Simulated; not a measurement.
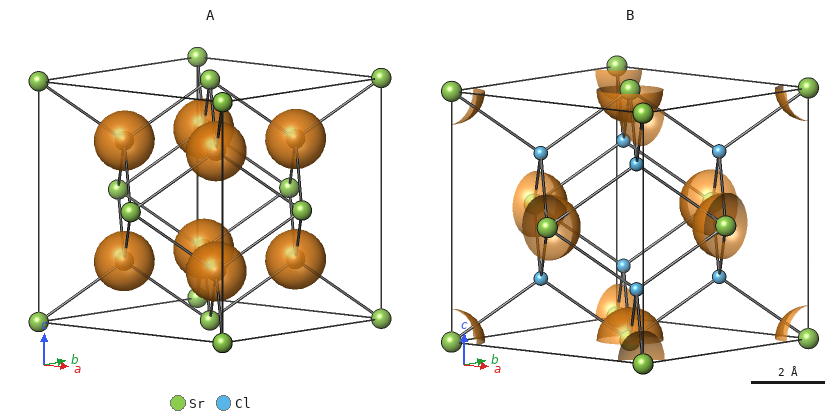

SrCl₂: densities of the states in two energy windows, as isosurfaces (each at a level of its own) in the conventional cell.

Space group Fm-3m.

Level of theory: DFT PBE, scalar-relativistic, plane waves, PAW.

The plotted fields are those of the smooth pseudo-waves, so they aren't physical inside the PAW spheres.

```yaml
crystal:
  lattice:
    - [6.97670, 0.00000, 0.00000]
    - [0.00000, 6.97670, 0.00000]
    - [0.00000, 0.00000, 6.97670]
  atoms:
    - { symbol: Sr, position: [0.00000, 0.00000, 0.00000] }
    - { symbol: Sr, position: [0.50000, 0.50000, 0.00000] }
    - { symbol: Sr, position: [0.50000, 0.00000, 0.50000] }
    - { symbol: Sr, position: [0.00000, 0.50000, 0.50000] }
    - { symbol: Cl, position: [0.25000, 0.25000, 0.25000] }
    - { symbol: Cl, position: [0.75000, 0.75000, 0.25000] }
    - { symbol: Cl, position: [0.75000, 0.25000, 0.75000] }
    - { symbol: Cl, position: [0.25000, 0.75000, 0.75000] }
    - { symbol: Cl, position: [0.75000, 0.25000, 0.25000] }
    - { symbol: Cl, position: [0.25000, 0.75000, 0.25000] }
    - { symbol: Cl, position: [0.25000, 0.25000, 0.75000] }
    - { symbol: Cl, position: [0.75000, 0.75000, 0.75000] }
```

Q: The windows, about the valence-band maximum, are −15.20 to −14.79 eV and −13.3 to −12.4 eV. Which panel shows which?

A: Panel A: −13.3 to −12.4 eV, a separate group of bands (semicore or deep states), mainly Cl 3s (90 %).
Panel B: −15.20 to −14.79 eV, a separate group of bands (semicore or deep states), mainly Sr 4p (95 %).
The characters are Löwdin shares on a minimal set of atomic orbitals.

Run times: of two timed runs behind this (inputs of 3 atoms), the shorter took 5.3 s of wall time and the longer 19 s, on one thread of Arm Neoverse N1. Launch command: `dft run input.yaml --threads 1 --pin off --max-ram 2560MiB --backend cpu --events-out ev --progress --plain --runs-dir out`. The hosts were shared, so the times are rough. The program was a development build.
